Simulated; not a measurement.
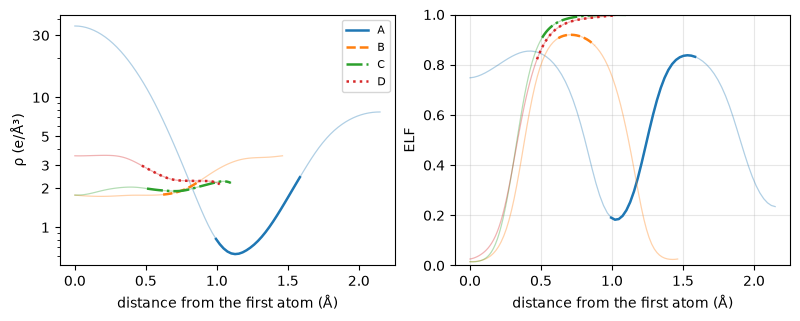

The picture shows: Hf$_{12}$H$_{5}$CNO$_{24}$ (slab). Valence pseudo-density and ELF along straight lines between neighbouring atoms. Thin, pale parts lie inside the atomic spheres.

Relaxed with some atoms held in place (force components of up to 0.9 eV/Å remain on those).

Level of theory: DFT PBE, scalar-relativistic, plane waves, PAW.

In a PAW calculation such maps are meaningful between the atoms, not at the nuclei.

```cif
data_structure
_symmetry_space_group_name_H-M 'P 1'
_symmetry_Int_Tables_number 1
_cell_length_a 7.2091
_cell_length_b 7.2091
_cell_length_c 26.8806
_cell_angle_alpha 90.000
_cell_angle_beta 90.000
_cell_angle_gamma 120.000
_cell_volume 1209.85
loop_
_atom_site_label
_atom_site_type_symbol
_atom_site_fract_x
_atom_site_fract_y
_atom_site_fract_z
_atom_site_occupancy
O1 O 0.50000 0.50000 0.29761 1
O2 O 0.50000 0.00000 0.29761 1
O3 O 0.00000 0.50000 0.29761 1
O4 O 0.00000 0.00000 0.29761 1
Hf1 Hf 0.33333 0.16667 0.32498 1
Hf2 Hf 0.33333 0.66667 0.32498 1
Hf3 Hf 0.83333 0.16667 0.32498 1
Hf4 Hf 0.83333 0.66667 0.32498 1
O5 O 0.66667 0.33333 0.35236 1
O6 O 0.66667 0.83333 0.35236 1
O7 O 0.16667 0.33333 0.35236 1
O8 O 0.16667 0.83333 0.35236 1
O9 O 0.83333 0.66667 0.40710 1
O10 O 0.83333 0.16667 0.40710 1
O11 O 0.33333 0.66667 0.40710 1
O12 O 0.33333 0.16667 0.40710 1
Hf5 Hf 0.66668 0.33343 0.43406 1
Hf6 Hf 0.66663 0.83324 0.43403 1
Hf7 Hf 0.16670 0.33341 0.43406 1
Hf8 Hf 0.16662 0.83330 0.43412 1
O13 O 0.00016 0.50053 0.46172 1
O14 O 0.00027 0.99973 0.46173 1
O15 O 0.50005 0.49997 0.46188 1
O16 O 0.49949 0.99988 0.46166 1
O17 O 0.16682 0.83326 0.51470 1
O18 O 0.16551 0.33301 0.51436 1
O19 O 0.66697 0.83456 0.51431 1
O20 O 0.66725 0.33271 0.51441 1
Hf9 Hf 0.99981 0.49942 0.54181 1
Hf10 Hf 0.99985 0.00024 0.54172 1
Hf11 Hf 0.50015 0.50038 0.54190 1
Hf12 Hf 0.50032 0.00034 0.54162 1
O21 O 0.33421 0.66615 0.57112 1
O22 O 0.33368 0.16784 0.57112 1
O23 O 0.83186 0.66644 0.57098 1
O24 O 0.83335 0.16647 0.57144 1
C1 C 0.10465 0.62701 0.70896 1
N1 N 0.31011 0.65218 0.72480 1
H1 H 0.09217 0.76489 0.72198 1
H2 H 0.97395 0.48388 0.72665 1
H3 H 0.07565 0.61256 0.66824 1
H4 H 0.43403 0.78411 0.70867 1
H5 H 0.32368 0.52399 0.71380 1
```

**Which curve belongs to which contact (C–H, C–N, Hf–O and N–H)? The first atom named is at distance zero.**

Curve A: Hf–O (2.15 Å): ρ at the midpoint is about 0.65 e/Å³; the ELF peaks at about 0.85 in the valence shell of O, 0.6 Å from its nucleus, and is about 0.20 at the midpoint; no localised pair shows between them. Curve B: C–N (1.46 Å): ρ is about 1.9 e/Å³ halfway; the ELF peaks at about 0.90 between the atoms (localised, covalent bonding). Curve C: C–H (1.10 Å): ρ at the midpoint is about 2 e/Å³; the ELF climbs to about 1 towards the hydrogen, as it does in any bond to H: an ordinary covalent bond to hydrogen. Curve D: N–H (1.02 Å): ρ is about 2.8 e/Å³ halfway; the ELF climbs to about 1 towards the hydrogen: an ordinary covalent bond to hydrogen.

Run time: the PBE relaxation behind this (43 atoms in its input) needed 3.7 min of wall time on 4 threads of AMD EPYC 9R45 (Zen 5), with a peak memory of 6.2 GiB. The command was `dft run input.yaml --threads 4 --pin off --max-ram 10240MiB --backend cpu --events-out ev --progress --plain --runs-dir out`. The host was shared, so the time is rough. The program was a development build.
